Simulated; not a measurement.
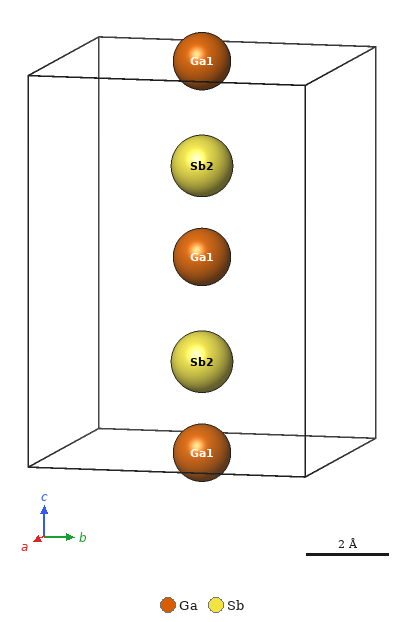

Figure 1. The starting structure (spheres-only view of the 2 repeat of the cell, with the vacuum cut short, seen slightly off an axis; atoms are numbered from 1 in the order of the input).

## Geometry relaxation, with input and output: GaSb (part 1 of 2)

- system: GaSb (2 atoms in the cell)
- method: DFT, PBE, plane waves, PAW, spin-polarised

The structure derives from an entry of the Crystallography Open Database. Some settings of this run were made unusual or wrong on purpose. Figures and captions count atoms from 1; the log counts them from 0 in places.

### Output
```
The last accepted step is kept in [file] (removed where the run ends without a failure and the disk answers)
Engine: dft, aarch64-unknown-linux-gnu
Pseudopotentials: kind: paw
Pseudopotential: Ga, paw, valence charge 13, recommended cutoff 420 eV (normal), Ga.paw
Pseudopotential: Sb, paw, valence charge 15, recommended cutoff 420 eV (normal), Sb.paw
Functional definition: PBE
  parameter kappa = 0.804
  parameter beta = 0.06672455060314922
  exchange = pbe_x(kappa = kappa, mu = beta*pi^2/3)
  correlation = pbe_c(beta = beta)
Crystal: 2 atoms, lattice volume = 405.377 Å³
Basis set: ecut = 420 eV, 7917 PW (Γ), exchange–correlation on 128×128×72 points (8 copies of the dense FFT grid, shifted against one another)
Bands: 19, of which v1, the nominal top of the filled ones, is band 14 counted from 1 (13 counted from 0)
Symmetry: 4 space group operations
Space group: Pmm2 (ITA 25), of the structure as read, at distance tolerance 7.4e-5 Å
Magnetic group: BNS 25.57 (UNI 155), of the structure as read, at distance tolerance 7.4e-5 Å
k-points: 16 of 28 (time reversal used)
Non-local potential: Ga, projectors of the file, l = 0: 2, l = 1: 2, l = 2: 3, l = 3: 1
Non-local potential: Sb, projectors of the file, l = 0: 2, l = 1: 2, l = 2: 2, l = 3: 2
PAW form: soft (Blöchl's): semilocal exchange-correlation on the pseudo side does not see the compensation charge
PAW one-centre angular grid: Ga, 590 points (default); XC on 64 Gauss nodes
PAW one-centre angular grid: Sb, 590 points (default); XC on 64 Gauss nodes
Initial density: superposition of atomic densities (neutral atoms: chi_scale 0, normalization atom)
Starting moments: Σ|m| = 1 μB on 2 of 2 sites
Initial wavefunctions: pseudopotential atomic-orbital guess
Functional: x = pbe(κ = 0.804, μ = 0.2195149727645171), c = pbe(β = 0.06672455060314922)
iter 1 solved again at ethr=2.26e-3 eV; its pass at ethr=3.10e-3 eV (dr2=6.32e-1 eV) is discarded
SCF iter   1: F=—  HF=-10264.942130 eV  |F-HF|=—  |Δ(HF+E_count)|=         —  Δρ=1.45e-2 (↑1.45e-2 ↓1.36e-2)  dr2=6.37e-1  dr2_m=6.66e-1  M=0.408 μB ∫|m|=0.408 μB  β_m=0.30  ethr=2.26e-3  ⟨swp⟩=1.0  Hψ=4280  notcnv=0
preconditioner: auto → LDOS  [metal: Δε(μ)=0.008 eV  Ē_g=13.519 eV  σ=0.050 eV  W_gap=0.08  n_scr=38 (ndim 8)  ℏωp=7.8 eV  f_vac=0.723  D(μ)=4.03/eV (n_scr^D=10)]
spin=Collinear: LDOS preconditioning applied to the charge; magnetization (m = ρ↑ − ρ↓) channel mixes plain (no charge-response kernel on spin).
SCF iter   2: F=—  HF=-10264.877673 eV  |F-HF|=—  |Δ(HF+E_count)|=   6.45e-2  Δρ=1.00e-2 (↑9.86e-3 ↓1.00e-2)  dr2=3.35e-1  dr2_m=3.33e-1  M=0.426 μB ∫|m|=0.426 μB  β_m=0.30  ethr=2.26e-3  ⟨swp⟩=2.0  Hψ=762  notcnv=0
SCF iter   3: F=—  HF=-10264.818025 eV  |F-HF|=—  |Δ(HF+E_count)|=   5.96e-2  Δρ=7.27e-3 (↑6.41e-3 ↓7.27e-3)  dr2=7.69e-2  dr2_m=1.67e-1  M=0.429 μB ∫|m|=0.429 μB  β_m=0.30  ethr=1.20e-3  ⟨swp⟩=2.7  Hψ=902  notcnv=0  defer=4
SCF iter   4: F=—  HF=-10264.814667 eV  |F-HF|=—  |Δ(HF+E_count)|=   3.36e-3  Δρ=4.83e-3 (↑4.83e-3 ↓4.78e-3)  dr2=2.18e-2  dr2_m=8.30e-2  M=0.429 μB ∫|m|=0.429 μB  β_m=0.30  ethr=2.75e-4  ⟨swp⟩=3.2  Hψ=1097  notcnv=0  defer=4
SCF iter   5: F=—  HF=-10264.816984 eV  |F-HF|=—  |Δ(HF+E_count)|=   2.32e-3  Δρ=3.44e-3 (↑3.36e-3 ↓3.44e-3)  dr2=6.52e-3  dr2_m=4.17e-2  M=0.431 μB ∫|m|=0.431 μB  β_m=0.30  ethr=7.79e-5  ⟨swp⟩=2.3  Hψ=869  notcnv=0  defer=4
SCF iter   6: F=—  HF=-10264.819005 eV  |F-HF|=—  |Δ(HF+E_count)|=   2.02e-3  Δρ=2.40e-3 (↑2.40e-3 ↓2.38e-3)  dr2=6.17e-4  dr2_m=2.11e-2  M=0.434 μB ∫|m|=0.435 μB  β_m=0.30  ethr=2.33e-5  ⟨swp⟩=2.1  Hψ=888  notcnv=0  defer=5
SCF iter   7: F=—  HF=-10264.820589 eV  |F-HF|=—  |Δ(HF+E_count)|=   1.58e-3  Δρ=1.70e-3 (↑1.70e-3 ↓1.66e-3)  dr2=1.92e-4  dr2_m=1.05e-2  M=0.436 μB ∫|m|=0.438 μB  β_m=0.30  ethr=2.20e-6  ⟨swp⟩=2.5  Hψ=1116  notcnv=0  defer=5
SCF iter   8: F=—  HF=-10264.821278 eV  |F-HF|=—  |Δ(HF+E_count)|=   6.89e-4  Δρ=1.20e-3 (↑1.18e-3 ↓1.20e-3)  dr2=3.06e-5  dr2_m=5.27e-3  M=0.439 μB ∫|m|=0.441 μB  β_m=1.00  ethr=6.84e-7  ⟨swp⟩=2.0  Hψ=962  notcnv=0  defer=5
SCF iter   9: F=—  HF=-10264.820639 eV  |F-HF|=—  |Δ(HF+E_count)|=   6.39e-4  Δρ=1.56e-4 (↑1.56e-4 ↓6.90e-5)  dr2=1.09e-4  dr2_m=4.02e-5  M=0.450 μB ∫|m|=0.451 μB  β_m=0.30  ethr=1.09e-7  ⟨swp⟩=3.0  Hψ=1232  notcnv=0  defer=5
SCF iter  10: F=—  HF=-10264.821434 eV  |F-HF|=—  |Δ(HF+E_count)|=   7.95e-4  Δρ=1.40e-4 (↑1.40e-4 ↓6.40e-5)  dr2=1.12e-4  dr2_m=3.01e-5  M=0.453 μB ∫|m|=0.455 μB  β_m=0.30  ethr=1.09e-7  ⟨swp⟩=2.3  Hψ=845  notcnv=0  defer=5
SCF iter  11: F=—  HF=-10264.821841 eV  |F-HF|=—  |Δ(HF+E_count)|=   4.07e-4  Δρ=1.21e-4 (↑1.21e-4 ↓6.54e-5)  dr2=9.46e-5  dr2_m=2.35e-5  M=0.457 μB ∫|m|=0.459 μB  β_m=0.30  ethr=1.09e-7  ⟨swp⟩=2.1  Hψ=737  notcnv=0  defer=5
SCF iter  12: F=—  HF=-10264.822059 eV  |F-HF|=—  |Δ(HF+E_count)|=   2.18e-4  Δρ=1.01e-4 (↑1.01e-4 ↓7.01e-5)  dr2=7.49e-5  dr2_m=1.89e-5  M=0.460 μB ∫|m|=0.462 μB  β_m=0.30  ethr=1.09e-7  ⟨swp⟩=2.1  Hψ=728  notcnv=0  defer=5
Mixer restart at iter 12: flushing history
spin-set hold released at iteration 12 (site moments contracting): the magnetisation degrees of freedom join the quasi-Newton model from the next iteration; the mixer history was flushed
SCF iter  13: F=—  HF=-10264.822170 eV  |F-HF|=—  |Δ(HF+E_count)|=   1.11e-4  Δρ=8.24e-5 (↑8.24e-5 ↓6.75e-5)  dr2=3.73e-5  dr2_m=1.66e-5  M=0.464 μB ∫|m|=0.466 μB  β_m=0.65  ethr=1.09e-7  ⟨swp⟩=2.0  Hψ=705  notcnv=0  defer=5
SCF iter  14: F=—  HF=-10264.822359 eV  |F-HF|=—  |Δ(HF+E_count)|=   1.89e-4  Δρ=6.76e-5 (↑6.76e-5 ↓6.16e-5)  dr2=4.89e-6  dr2_m=1.49e-5  M=0.483 μB ∫|m|=0.486 μB  β_m=0.82  ethr=1.09e-7  ⟨swp⟩=2.0  Hψ=996  notcnv=0  defer=5
SCF iter  15: F=—  HF=-10264.822424 eV  |F-HF|=—  |Δ(HF+E_count)|=   6.55e-5  Δρ=7.11e-5 (↑7.11e-5 ↓6.50e-5)  dr2=2.93e-6  dr2_m=1.69e-5  M=0.497 μB ∫|m|=0.499 μB  β_m=0.82  ethr=1.75e-8  ⟨swp⟩=2.4  Hψ=1095  notcnv=0  defer=5
SCF iter  16: F=—  HF=-10264.822511 eV  |F-HF|=—  |Δ(HF+E_count)|=   8.74e-5  Δρ=8.24e-5 (↑8.24e-5 ↓7.32e-5)  dr2=2.89e-6  dr2_m=2.23e-5  M=0.515 μB ∫|m|=0.518 μB  β_m=0.91  ethr=1.05e-8  ⟨swp⟩=2.8  Hψ=1112  notcnv=0  defer=5
SCF iter  17: F=-10264.822869 eV  HF=-10264.822761 eV  |F-HF|=1.08e-4  |Δ(HF+E_count)|=   2.50e-4  Δρ=1.21e-4 (↑1.21e-4 ↓1.10e-4)  dr2=1.08e-5  dr2_m=4.87e-5  M=0.560 μB ∫|m|=0.562 μB  β_m=0.45  ethr=1.03e-8  ⟨swp⟩=3.0  Hψ=1184  notcnv=0  defer=5
SCF iter  18: F=-10264.823369 eV  HF=-10264.823175 eV  |F-HF|=1.94e-4  |Δ(HF+E_count)|=   4.14e-4  Δρ=1.67e-4 (↑1.67e-4 ↓1.53e-4)  dr2=3.22e-5  dr2_m=9.19e-5  M=0.613 μB ∫|m|=0.615 μB  β_m=0.96  ethr=1.03e-8  ⟨swp⟩=3.0  Hψ=1183  notcnv=0  defer=5
SCF iter  19: F=-10264.823034 eV  HF=-10264.822897 eV  |F-HF|=1.36e-4  |Δ(HF+E_count)|=   2.78e-4  Δρ=1.45e-4 (↑1.45e-4 ↓1.32e-4)  dr2=3.00e-5  dr2_m=6.75e-5  M=0.579 μB ∫|m|=0.582 μB  β_m=0.63  ethr=1.03e-8  ⟨swp⟩=3.0  Hψ=1169  notcnv=0  defer=5  recentre
SCF iter  20: F=-10264.824128 eV  HF=-10264.824054 eV  |F-HF|=7.38e-5  |Δ(HF+E_count)|=   1.16e-3  Δρ=1.36e-4 (↑1.36e-4 ↓1.24e-4)  dr2=7.58e-5  dr2_m=5.42e-5  M=0.686 μB ∫|m|=0.689 μB  β_m=0.98  ethr=1.03e-8  ⟨swp⟩=4.4  Hψ=1634  notcnv=0  defer=5
SCF iter  21: F=-10264.822802 eV  HF=-10264.822719 eV  |F-HF|=8.25e-5  |Δ(HF+E_count)|=   1.33e-3  Δρ=1.20e-4 (↑1.20e-4 ↓9.10e-5)  dr2=2.27e-5  dr2_m=4.01e-5  M=0.552 μB ∫|m|=0.554 μB  β_m=0.98  ethr=1.03e-8  ⟨swp⟩=4.0  Hψ=1573  notcnv=0  defer=5  recentre
SCF iter  22: F=-10264.824194 eV  HF=-10264.824125 eV  |F-HF|=6.87e-5  |Δ(HF+E_count)|=   1.41e-3  Δρ=1.09e-4 (↑1.09e-4 ↓9.73e-5)  dr2=1.31e-5  dr2_m=3.65e-5  M=0.709 μB ∫|m|=0.712 μB  β_m=0.81  ethr=1.03e-8  ⟨swp⟩=4.0  Hψ=1659  notcnv=0  defer=5
SCF iter  23: F=-10264.824123 eV  HF=-10264.824013 eV  |F-HF|=1.11e-4  |Δ(HF+E_count)|=   1.12e-4  Δρ=1.19e-4 (↑1.19e-4 ↓1.07e-4)  dr2=4.36e-6  dr2_m=4.71e-5  M=0.681 μB ∫|m|=0.684 μB  β_m=0.23  ethr=1.03e-8  ⟨swp⟩=3.9  Hψ=1527  notcnv=0  defer=5  recentre
SCF iter  24: F=-10264.823835 eV  HF=-10264.821352 eV  |F-HF|=2.48e-3  |Δ(HF+E_count)|=   2.66e-3  Δρ=5.70e-4 (↑5.70e-4 ↓5.31e-4)  dr2=1.59e-4  dr2_m=1.11e-3  M=0.714 μB ∫|m|=0.719 μB  β_m=0.81  ethr=1.03e-8  ⟨swp⟩=4.0  Hψ=1627  notcnv=0  defer=5  recentre
SCF iter  25: F=-10264.824228 eV  HF=-10264.824229 eV  |F-HF|=1.18e-6  |Δ(HF+E_count)|=   2.88e-3  Δρ=2.48e-5 (↑2.48e-5 ↓2.31e-5)  dr2=5.20e-6  dr2_m=1.72e-6  M=0.700 μB ∫|m|=0.703 μB  β_m=0.68  ethr=1.03e-8  ⟨swp⟩=4.0  Hψ=1631  notcnv=0  defer=6
SCF iter  26: F=-10264.824230 eV  HF=-10264.824230 eV  |F-HF|=6.50e-7  |Δ(HF+E_count)|=   5.11e-7  Δρ=1.86e-5 (↑1.86e-5 ↓1.67e-5)  dr2=1.72e-6  dr2_m=9.86e-7  M=0.700 μB ∫|m|=0.703 μB  β_m=0.62  ethr=1.03e-8  ⟨swp⟩=2.5  Hψ=858  notcnv=0  defer=6
SCF iter  27: F=-10264.824231 eV  HF=-10264.824231 eV  |F-HF|=4.24e-7  |Δ(HF+E_count)|=   1.05e-6  Δρ=1.13e-5 (↑1.13e-5 ↓1.04e-5)  dr2=4.80e-7  dr2_m=3.88e-7  M=0.701 μB ∫|m|=0.703 μB  β_m=0.81  ethr=6.13e-9  ⟨swp⟩=2.0  Hψ=689  notcnv=0  defer=6
SCF iter  28: F=-10264.824231 eV  HF=-10264.824231 eV  |F-HF|=7.38e-8  |Δ(HF+E_count)|=   6.97e-7  Δρ=4.27e-6 (↑4.27e-6 ↓4.20e-6)  dr2=6.85e-8  dr2_m=5.91e-8  M=0.701 μB ∫|m|=0.704 μB  β_m=0.79  ethr=3.57e-10  ⟨swp⟩=6.3  Hψ=2933  notcnv=0
SCF iter  29: F=-10264.824232 eV  HF=-10264.824232 eV  |F-HF|=8.89e-10  |Δ(HF+E_count)|=   1.33e-7  Δρ=9.23e-7 (↑8.74e-7 ↓9.23e-7)  dr2=5.62e-9  dr2_m=2.41e-9  M=0.701 μB ∫|m|=0.704 μB  β_m=0.89  ethr=2.45e-10  ⟨swp⟩=5.5  Hψ=2333  notcnv=0
SCF iter  30: F=-10264.824232 eV  HF=-10264.824232 eV  |F-HF|=2.04e-10  |Δ(HF+E_count)|=   4.20e-9  Δρ=2.94e-7 (↑2.94e-7 ↓2.30e-7)  dr2=3.23e-10  dr2_m=2.08e-10  M=0.702 μB ∫|m|=0.704 μB  β_m=0.85  ethr=2.01e-11  ⟨swp⟩=5.0  Hψ=2179  notcnv=0
SCF iter  31: F=-10264.824232 eV  HF=-10264.824232 eV  |F-HF|=1.82e-12  |Δ(HF+E_count)|=  3.89e-10  Δρ=6.21e-8 (↑6.21e-8 ↓4.04e-8)  dr2=2.33e-11  dr2_m=8.09e-12  M=0.702 μB ∫|m|=0.704 μB  ethr=1.16e-12  ⟨swp⟩=3.3  Hψ=1522  notcnv=0
at 3 of the mixer's solves, the last at iteration 19, it left a direction of its history that read negative out of its fit and stepped the other way along it
SCF 1 converged in 31 iterations: F = -10264.824232 eV  dr2 = 2.33e-11
  greatest PAW one-centre occupation: 0.996 electrons in one spin orbital (limit 2), on the Sb atom at site 1 (counted from 0), in its partial waves of l = 2
relax step   1: F+E_penalty+E_count = -10264.82423155 eV  Δ(F+E_penalty+E_count) = +0.000e0 eV  max|allowed force component| = 3.333e0 eV/Å  Δτ_max = 0.0000 Å  P = +0.993 GPa  Ω = 405.377 Å³  fix = [a, b, alpha, beta, gamma]  reactions: a +0.025, b -0.001 GPa  (31 SCF iters, dr2 threshold 1.00e-7 eV, accepted)
Crystal: 2 atoms, lattice volume = 415.612 Å³
Basis set: ecut = 420 eV, 8113 PW (Γ), exchange–correlation on 128×128×72 points (8 copies of the dense FFT grid, shifted against one another)
Initial density: handed on by an earlier stage of this run
Starting moments: Σ|m| = 1 μB on 2 of 2 sites; this step starts from the density that it was given
Initial wavefunctions: those handed on with the density
iter 1 solved again at ethr=1.57e-4 eV; its pass at ethr=3.10e-3 eV (dr2=4.41e-2 eV) is discarded
SCF iter   1: F=—  HF=-10265.199358 eV  |F-HF|=—  |Δ(HF+E_count)|=         —  Δρ=3.50e-3 (↑2.57e-3 ↓3.50e-3)  dr2=4.55e-2  dr2_m=3.08e-2  M=0.688 μB ∫|m|=0.699 μB  β_m=0.30  ethr=1.57e-4  ⟨swp⟩=1.3  Hψ=3855  notcnv=0
preconditioner: auto → Resta (q_TF=auto, 1.740 Å⁻¹)  ε∞=1.3  [insulator: Δε(μ)=0.097 eV  Ē_g=13.515 eV  σ=0.050 eV  W_gap=0.82  n_scr=38 (ndim 8)  ℏωp=7.7 eV  f_vac=0.743  D(μ)=1.43/eV (n_scr^D=4)  ε∞_Penn≈1.3  vacuum switching on, ρ_ref=1.3e-2 e/Å³]
spin=Collinear: Resta preconditioning applied to the charge; magnetization (m = ρ↑ − ρ↓) channel mixes plain (no charge-response kernel on spin).
SCF iter   2: F=—  HF=-10265.201018 eV  |F-HF|=—  |Δ(HF+E_count)|=   1.66e-3  Δρ=2.28e-3 (↑1.91e-3 ↓2.28e-3)  dr2=7.24e-3  dr2_m=1.55e-2  M=0.698 μB ∫|m|=0.712 μB  β_m=0.46  ethr=1.57e-4  ⟨swp⟩=3.4  Hψ=1145  notcnv=0
SCF iter   3: F=—  HF=-10265.212275 eV  |F-HF|=—  |Δ(HF+E_count)|=   1.13e-2  Δρ=7.48e-4 (↑6.91e-4 ↓7.48e-4)  dr2=3.38e-4  dr2_m=1.85e-3  M=0.708 μB ∫|m|=0.732 μB  β_m=0.58  ethr=2.58e-5  ⟨swp⟩=3.1  Hψ=1259  notcnv=0
SCF iter   4: F=—  HF=-10265.214468 eV  |F-HF|=—  |Δ(HF+E_count)|=   2.19e-3  Δρ=1.11e-4 (↑1.11e-4 ↓1.10e-4)  dr2=7.53e-5  dr2_m=3.19e-5  M=0.711 μB ∫|m|=0.747 μB  β_m=0.53  ethr=1.21e-6  ⟨swp⟩=2.0  Hψ=1037  notcnv=0
SCF iter   5: F=—  HF=-10265.214533 eV  |F-HF|=—  |Δ(HF+E_count)|=   6.55e-5  Δρ=6.51e-5 (↑5.95e-5 ↓6.51e-5)  dr2=8.48e-7  dr2_m=1.45e-5  M=0.712 μB ∫|m|=0.749 μB  β_m=0.74  ethr=2.69e-7  ⟨swp⟩=2.1  Hψ=928  notcnv=0
SCF iter   6: F=—  HF=-10265.214591 eV  |F-HF|=—  |Δ(HF+E_count)|=   5.75e-5  Δρ=2.00e-5 (↑1.79e-5 ↓2.00e-5)  dr2=4.76e-7  dr2_m=1.24e-6  M=0.712 μB ∫|m|=0.753 μB  β_m=0.77  ethr=7.14e-10  ⟨swp⟩=10.1  Hψ=3478  notcnv=0
iter 7 did not close the SCF: its close was put off for a magnetic moment that had not settled (scf_convergence_deferred on its scf_iter line)
SCF iter   7: F=-10265.214596 eV  HF=-10265.214596 eV  |F-HF|=3.37e-8  |Δ(HF+E_count)|=   5.09e-6  Δρ=6.26e-6 (↑6.26e-6 ↓3.34e-6)  dr2=1.80e-7  dr2_m=5.98e-8  M=0.712 μB ∫|m|=0.754 μB  β_m=0.71  ethr=7.14e-10  ⟨swp⟩=4.2  Hψ=3040  notcnv=0
iter 8 did not close the SCF: its close was put off for a magnetic moment that had not settled (scf_convergence_deferred on its scf_iter line)
SCF iter   8: F=-10265.214596 eV  HF=-10265.214596 eV  |F-HF|=1.03e-8  |Δ(HF+E_count)|=   1.53e-7  Δρ=1.35e-6 (↑1.11e-6 ↓1.35e-6)  dr2=2.66e-9  dr2_m=5.20e-9  M=0.713 μB ∫|m|=0.754 μB  β_m=0.75  ethr=6.44e-10  ⟨swp⟩=2.4  Hψ=2159  notcnv=0
iter 9 did not close the SCF: its close was put off for a magnetic moment that had not settled (scf_convergence_deferred on its scf_iter line)
SCF iter   9: F=-10265.214596 eV  HF=-10265.214596 eV  |F-HF|=9.40e-10  |Δ(HF+E_count)|=   1.92e-8  Δρ=3.27e-7 (↑3.27e-7 ↓2.72e-7)  dr2=9.25e-11  dr2_m=3.18e-10  M=0.713 μB ∫|m|=0.754 μB  β_m=0.81  ethr=9.51e-12  ⟨swp⟩=1.2  Hψ=1858  notcnv=0
SCF iter  10: F=-10265.214596 eV  HF=-10265.214596 eV  |F-HF|=4.73e-11  |Δ(HF+E_count)|=   1.33e-9  Δρ=6.58e-8 (↑6.55e-8 ↓6.58e-8)  dr2=6.93e-12  dr2_m=1.55e-11  M=0.713 μB ∫|m|=0.754 μB  ethr=1.00e-12  ⟨swp⟩=1.0  Hψ=1735  notcnv=0
SCF 2 converged in 10 iterations: F = -10265.214596 eV  dr2 = 6.93e-12
[... from here on the iterations of each SCF are left out, up to the last one ...]
relax step   2: F+E_penalty+E_count = -10265.21459611 eV  Δ(F+E_penalty+E_count) = -3.904e-1 eV  max|allowed force component| = 4.229e-1 eV/Å  Δτ_max = 0.0704 Å  P = +0.513 GPa  Ω = 415.612 Å³  energy of the carried Pulay correction = -3.126e-4 eV  fix = [a, b, alpha, beta, gamma]  reactions: a +0.027, b +0.000 GPa  (10 SCF iters, dr2 threshold 2.00e-7 eV, accepted)
Crystal: 2 atoms, lattice volume = 426.554 Å³
Basis set: ecut = 420 eV, 8369 PW (Γ), exchange–correlation on 128×128×72 points (8 copies of the dense FFT grid, shifted against one another)
preconditioner: auto → Resta (q_TF=auto, 1.733 Å⁻¹)  ε∞=1.3  [insulator: Δε(μ)=0.217 eV  Ē_g=13.310 eV  σ=0.050 eV  W_gap=1.00  n_scr=38 (ndim 8)  ℏωp=7.6 eV  f_vac=0.742  D(μ)=0.04/eV (n_scr^D=0)  ε∞_Penn≈1.3  vacuum switching on, ρ_ref=1.3e-2 e/Å³]
spin=Collinear: Resta preconditioning applied to the charge; magnetization (m = ρ↑ − ρ↓) channel mixes plain (no charge-response kernel on spin).
SCF 3 converged in 9 iterations: F = -10265.279209 eV  dr2 = 2.19e-11
relax step   3: F+E_penalty+E_count = -10265.27920897 eV  Δ(F+E_penalty+E_count) = -6.461e-2 eV  max|allowed force component| = 9.121e-2 eV/Å  Δτ_max = 0.0102 Å  P = +0.109 GPa  Ω = 426.554 Å³  energy of the carried Pulay correction = -6.383e-4 eV  fix = [a, b, alpha, beta, gamma]  reactions: a +0.028, b +0.000 GPa  (9 SCF iters, dr2 threshold 2.00e-7 eV, accepted)
Crystal: 2 atoms, lattice volume = 429.242 Å³
Basis set: ecut = 420 eV, 8409 PW (Γ), exchange–correlation on 128×128×72 points (8 copies of the dense FFT grid, shifted against one another)
preconditioner: auto → Resta (q_TF=auto, 1.731 Å⁻¹)  ε∞=1.3  [insulator: Δε(μ)=0.214 eV  Ē_g=13.315 eV  σ=0.050 eV  W_gap=1.00  n_scr=38 (ndim 8)  ℏωp=7.6 eV  f_vac=0.739  D(μ)=0.05/eV (n_scr^D=0)  ε∞_Penn≈1.3  vacuum switching on, ρ_ref=1.3e-2 e/Å³]
spin=Collinear: Resta preconditioning applied to the charge; magnetization (m = ρ↑ − ρ↓) channel mixes plain (no charge-response kernel on spin).
SCF 4 converged in 8 iterations: F = -10265.282366 eV  dr2 = 2.26e-11
relax step   4: F+E_penalty+E_count = -10265.28236580 eV  Δ(F+E_penalty+E_count) = -3.157e-3 eV  max|allowed force component| = 2.643e-2 eV/Å  Δτ_max = 0.0028 Å  P = +0.026 GPa  Ω = 429.242 Å³  energy of the carried Pulay correction = -7.170e-4 eV  fix = [a, b, alpha, beta, gamma]  reactions: a +0.028, b +0.000 GPa  (8 SCF iters, dr2 threshold 2.00e-7 eV, accepted)
```

Run time: a run of the calculation behind this (2 atoms in its input) took 33 s (wall time) on 2 threads of AMD EPYC 9R45 (Zen 5). Launch command: `dft run input.yaml --threads 2 --pin off --max-ram 5120MiB --backend cpu --events-out ev --progress --plain --runs-dir out`. The host was shared, and the program was a development build.
